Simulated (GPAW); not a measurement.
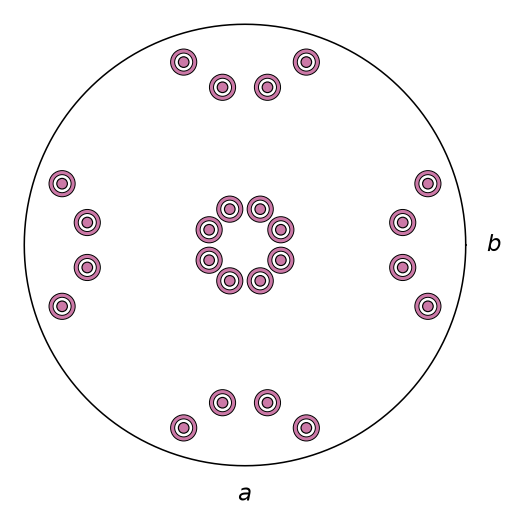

Stereographic projection: filled dots lie in the upper hemisphere, open rings in the lower. The c axis points at the viewer. The poles are all faces of one general form. Computed from the symmetry operations of a computed or model structure of composition TiPbO3.

Question: Name the crystal class.

Answer: m-3m (Oh), order 48, cubic system: three fourfold axes, four threefold axes, six twofold axes, nine mirror planes, an inversion centre.

Question: Which physical properties does it allow?

Answer: It is centrosymmetric, so neither piezoelectric nor pyroelectric; it is not chiral.

Timing: the PBE single point behind this (5 atoms in its input) took 57 s of wall time on one thread of Arm Neoverse V1. The host was shared with other jobs.
